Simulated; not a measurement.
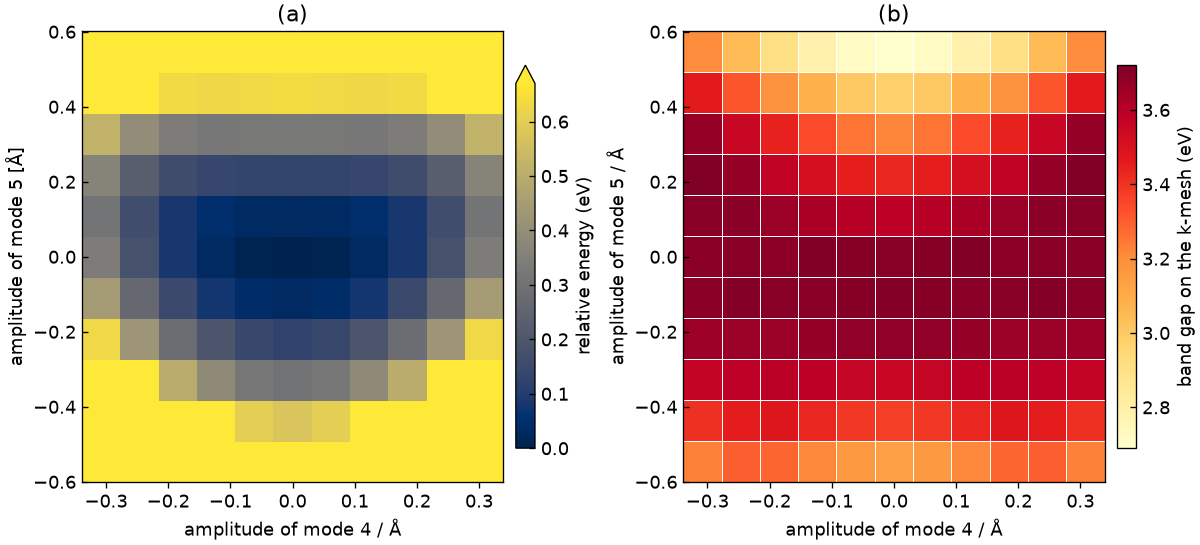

LiNbO₃ (C2/m, No. 12; 10 atoms in the cell). The energy is mapped over two normal modes frozen in (zone-centre modes of the 10-atom cell of this scan). Coordinates scanned: (1) amplitude of mode 4 (67 cm⁻¹), largest displacement; (2) amplitude of mode 5 (181 cm⁻¹), largest displacement. Nothing is relaxed (the cell and all other modes fixed). The scan uses an 11 × 11 grid; 66 points were computed and 55 follow by symmetry. Points are written as (first, second). Energies are in eV per cell, from the lowest grid point. Theory: DFT PBEsol, scalar-relativistic, plane waves, PAW. Settings: cutoff 520 eV, k-mesh 6×6×6, gaussian smearing 0.05 eV, no spin polarisation.

Panel (a) is the energy; panel (b) is the computed band gap on the k-mesh, in eV.

The picture shows one coloured cell a grid point, one colour for all values above the top of the scale.

How does the band gap on the k-mesh vary over the map, and what is it at the lowest grid point?

Answer. It runs from 2.69 eV at (0.000 Å, 0.546 Å) to 3.72 eV at (−0.308 Å, 0.218 Å). At the lowest grid point, (0.000 Å, 0.000 Å), it is 3.70 eV.

| second ↓, first → | −0.308 | −0.246 | −0.185 | −0.123 | −0.062 | 0.000 | 0.062 | 0.123 | 0.185 | 0.246 | 0.308 |
| --- | --- | --- | --- | --- | --- | --- | --- | --- | --- | --- | --- |
| 0.546 | 3.21 | 3.05 | 2.90 | 2.79 | 2.72 | 2.69 | 2.72 | 2.79 | 2.90 | 3.05 | 3.21 |
| 0.437 | 3.46 | 3.32 | 3.19 | 3.08 | 3.01 | 2.98 | 3.01 | 3.08 | 3.19 | 3.32 | 3.46 |
| 0.328 | 3.67 | 3.56 | 3.44 | 3.35 | 3.26 | 3.22 | 3.26 | 3.35 | 3.44 | 3.56 | 3.67 |
| 0.218 | 3.72 | 3.67 | 3.58 | 3.51 | 3.45 | 3.43 | 3.45 | 3.51 | 3.58 | 3.67 | 3.72 |
| 0.109 | 3.70 | 3.69 | 3.66 | 3.63 | 3.60 | 3.59 | 3.60 | 3.63 | 3.66 | 3.69 | 3.70 |
| 0.000 | 3.69 | 3.69 | 3.69 | 3.71 | 3.71 | 3.70 | 3.71 | 3.71 | 3.69 | 3.69 | 3.69 |
| −0.109 | 3.69 | 3.71 | 3.70 | 3.70 | 3.71 | 3.71 | 3.71 | 3.70 | 3.70 | 3.71 | 3.69 |
| −0.218 | 3.66 | 3.66 | 3.66 | 3.67 | 3.68 | 3.68 | 3.68 | 3.67 | 3.66 | 3.66 | 3.66 |
| −0.328 | 3.57 | 3.59 | 3.59 | 3.59 | 3.56 | 3.56 | 3.56 | 3.59 | 3.59 | 3.59 | 3.57 |
| −0.437 | 3.41 | 3.46 | 3.48 | 3.43 | 3.39 | 3.37 | 3.39 | 3.43 | 3.48 | 3.46 | 3.41 |
| −0.546 | 3.23 | 3.30 | 3.29 | 3.21 | 3.16 | 3.14 | 3.16 | 3.21 | 3.29 | 3.30 | 3.23 |

PAW datasets: the set soft_1.

Timing: the run behind this (10 atoms in its input) took 8.8 min of wall time on 4 threads of AMD EPYC 7R43 (Zen 3). Launch command: `dft run input.yaml --threads 4 --pin off --max-ram 8192MiB --backend cpu --events-out ev --progress --plain --runs-dir out`. The host was shared, and the program was a development build.
